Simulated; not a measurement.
ZrCu₅: several calculations on one system

**1. Relaxation**

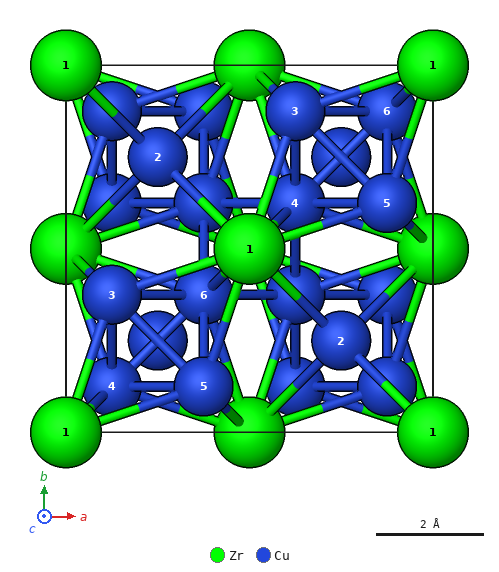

A crystal of ZrCu$_{5}$ (set up in F-43m), before the relaxation. Style: ball-and-stick. Shown: the conventional cell (4 times the calculation's cell), along the c axis. Lengths and directions refer to the drawn axes.

All numbers below come from DFT PBEsol, scalar-relativistic, plane waves, PAW.

Input file:
```yaml
crystal:
  lattice:
    - [0.0, 3.435, 3.435]
    - [3.435, 0.0, 3.435]
    - [3.435, 3.435, 0.0]
  atoms:
    - { symbol: Zr, position: [0.0, 0.0, 0.0] }
    - { symbol: Cu, position: [0.75, 0.75, 0.75] }
    - { symbol: Cu, position: [0.375, 0.875, 0.375] }
    - { symbol: Cu, position: [0.375, 0.375, 0.875] }
    - { symbol: Cu, position: [0.375, 0.375, 0.375] }
    - { symbol: Cu, position: [0.875, 0.375, 0.375] }
basis:
  ecutwfc: 420
kpoints:
  mp_grid: { grid: [10, 10, 10] }
hamiltonian:
  xc: pbesol
scf:
  occupations: { method: gaussian, width: 0.1 }
output:
  forces: true
  stress: true
  eigenvalues: true
  write_density: true
  write_potential: true
  elf: true
  volumetric_format: npy
relax:
  adjacent_minimum: "off"
  f_tol: 0.005
  max_steps: 80
  cell: { stress_tol: 0.05 }
```

Launched with:
```bash
dft run input.yaml --threads 1 --pin off --max-ram 2560MiB --backend cpu --events-out ev --progress --plain --runs-dir out
```

Q: What does the optimiser find from here?

A: The energy falls by 52.6 meV per cell of the calculation in 3 accepted moves (4 points after the start). Largest force component: 0.14 eV/Å at the start, 0.0039 eV/Å at the end. The pressure goes from −5.20 to 0.04 GPa. At 1 point the geometry stayed and the basis and grid were re-selected for the new cell (energy shift of 1.5 meV per cell of the calculation at most each time). The largest moves relative to the cell, 0.009 Å, are those of Cu3, Cu4, Cu5 and Cu6. Cu5 goes along [1 −1 1]. Zr stays in place. Cell: a = b = c 6.870 → 6.788 Å (−1.2 %). Volume −3.5 %. Among the contacts that change: Cu3–Cu4 2.429 → 2.385 Å, Zr1–Cu2 2.975 → 2.939 Å, Zr1–Cu3 2.848 → 2.816 Å, Cu3–Cu4 (another image) 2.429 → 2.415 Å. The space group stays F-43m (No. 216).

The end point in the same view:

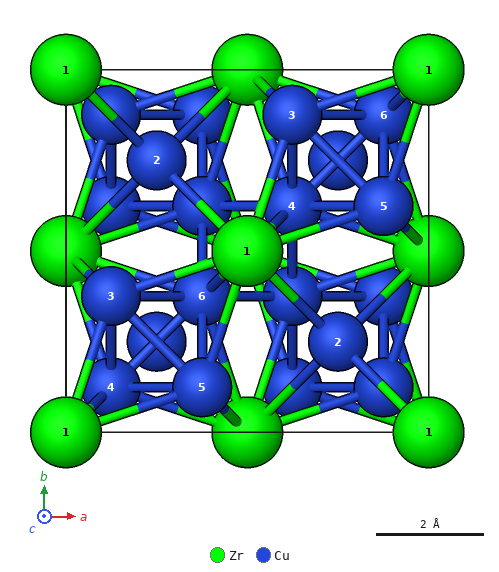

**2. A change**

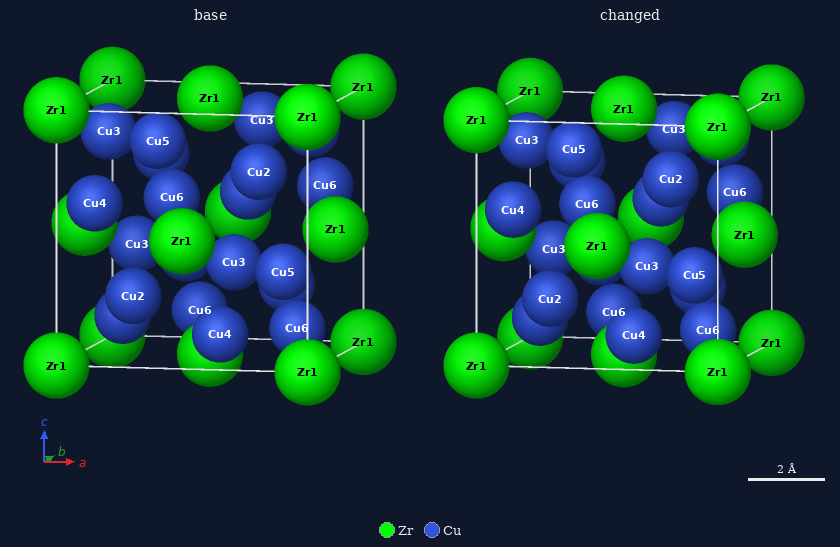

Left: solid ZrCu$_{5}$ (set up in F-43m). Right: the same structure after one change, at the same scale. A spheres-only model of the conventional cell (4 times the calculation's cell), seen slightly off an axis. Lengths and directions refer to the drawn axes.

Level of theory: DFT PBEsol, scalar-relativistic, plane waves, PAW. Set-up: plane-wave cutoff 420 eV; k-point mesh 10 × 10 × 10; occupations gaussian; smearing width 0.1 eV; no spin polarisation.

The crystal is put under a hydrostatic pressure of 25 GPa. Cell and atoms are relaxed at that pressure.

Question: What does the change do?

Answer: It costs 102 meV per atom. Pressure: 0.0 GPa before, 25.0 GPa after. The drawn cell changes as follows: a = b = c 6.788 → 6.526 Å (−3.9 %); the volume changes by −11.2 %. No atom moves by more than 0.005 Å relative to the cell. Some distances before and after: Cu–Zr 2.939 → 2.826 Å, Cu–Zr 2.816 → 2.707 Å, Cu–Cu 2.415 → 2.322 Å, Cu–Cu 2.385 → 2.293 Å. The space group stays F-43m (No. 216).

**3. Series**

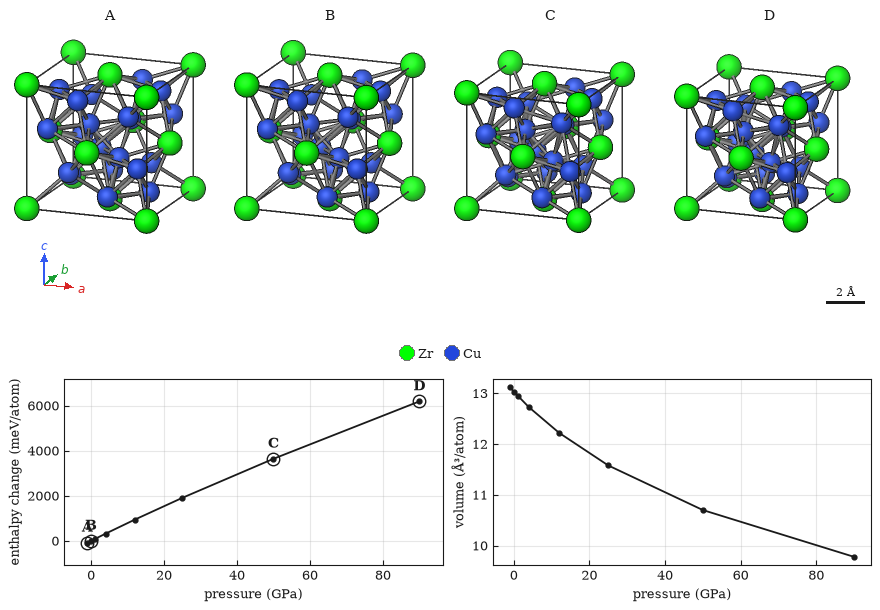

Members of a series of calculations on a crystal of ZrCu$_{5}$ (set up in F-43m), marked on the first curve. The picture is a ball-and-stick view of the conventional cell (4 times the calculation's cell), seen slightly off an axis. Lengths and directions refer to the drawn axes.

All numbers below come from an electronic-structure code, DFT PBEsol, scalar-relativistic, plane waves, PAW. Set-up: plane-wave cutoff 420 eV; k-point mesh 10 × 10 × 10; occupations gaussian; smearing width 0.1 eV; no spin polarisation.

**How does the crystal respond to pressure?**

The structure is relaxed at several pressures. A (pressure −1.0 GPa): enthalpy change −81.6 meV/atom, volume 13.12 Å³ per atom. B (pressure 0.0 GPa): enthalpy change 0.0 meV/atom, volume 13.03 Å³ per atom. C (pressure 50.0 GPa): enthalpy change 3642 meV/atom, volume 10.70 Å³ per atom. D (pressure 90.0 GPa): enthalpy change 6190 meV/atom, volume 9.78 Å³ per atom. The rest compares A with D. Cell: a = b = c 6.803 → 6.168 Å (−9.3 %). Volume −25.5 %. Some distances before and after: Cu–Zr 2.946 → 2.671 Å, Cu–Zr 2.822 → 2.559 Å, Cu–Cu 2.819 → 2.556 Å.

Time and hardware: 8 of the runs behind this (inputs of 6 atoms) needed 51 s to 2.7 min of wall time each (median 85 s), on one thread of Arm Neoverse V2. Among them: PBEsol cell relaxation, 2.7 min. The hosts were shared with other jobs. The program was a development build.
